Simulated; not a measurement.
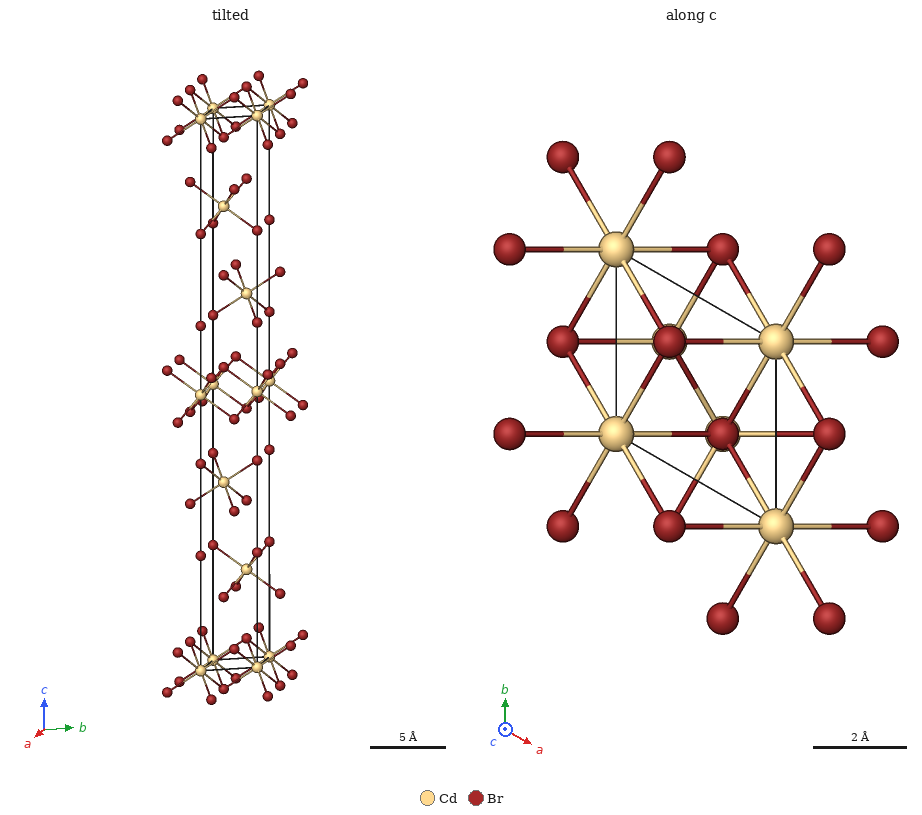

A ball-and-stick picture of a crystal structure, seen slightly off an axis and along the c axis. The wireframe shows the conventional unit cell. Some atoms of the next cells are drawn as well.

CdBr₂, space group R-3m (No. 166), a = 3.98 Å, b = 3.98 Å, c = 37.64 Å, α = 90.00°, β = 90.00°, γ = 120.00°.

Method: DFT, PBE, plane waves, PAW; a 420 eV plane-wave basis, k-points about 0.23 Å⁻¹ apart, Fermi-Dirac smearing of 0.02 eV, no spin polarisation.

**What does the calculation say: metal or gapped?**

A semiconductor at this level, with a gap of 2.86 eV, indirect, though the smallest direct gap is only 1 meV larger.

**What is the computed pressure?**

The computed pressure is 2.3 GPa (compressed: it would expand).

Starting structure: a structure listed in the Materials Project. Earlier steps of the study, as a rule a relaxation of our own, may have changed the cell and positions, so they can lie some per cent off the listed ones. An electronic-structure calculation with the program was run on it.

Time and hardware: a run of the PBE single point behind this (6 atoms in its input) needed 8.8 s (wall time) on 4 threads of Arm Neoverse V1, with a peak memory of 0.66 GiB. The host was shared, so the time is rough. The program was a development build.
